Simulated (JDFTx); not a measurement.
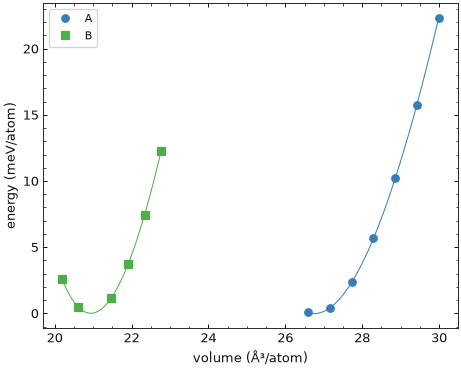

The figure compares two calculations of the energy against volume, each curve from its own zero. The first is for NaCl, space group Pm-3m (No. 221).

The cell holds 2 atoms.

How it was computed, with JDFTx 1.7.0 (patched build): plane-wave DFT, no spin polarisation; energies at scaled volumes of the given cell, shape and fractions fixed, counted from the fit's minimum, third-order Birch-Murnaghan fit. Level: r2SCAN.

```
       setting         value
        k mesh         6×6×6
   occupations   Fermi–Dirac
smearing width       0.05 eV
    potentials  SG15 PBE 1.2
   wave cutoff       1088 eV
density cutoff       8708 eV
```

In the second, Na is replaced by K on all its sites, which gives KCl in the same structure. The second calculation uses k mesh 7×7×7.

**Which of A and B is the second calculation, and what did the change do?**

A. The equilibrium volume rises from 20.94 to 26.75 Å³/atom (+28 %) and the bulk modulus falls from 28.9 to 22.9 GPa (−21 %).

For both, limits of the calculation: metagga forces on grid.

V0 and the bulk modulus come from third-order Birch–Murnaghan fits.
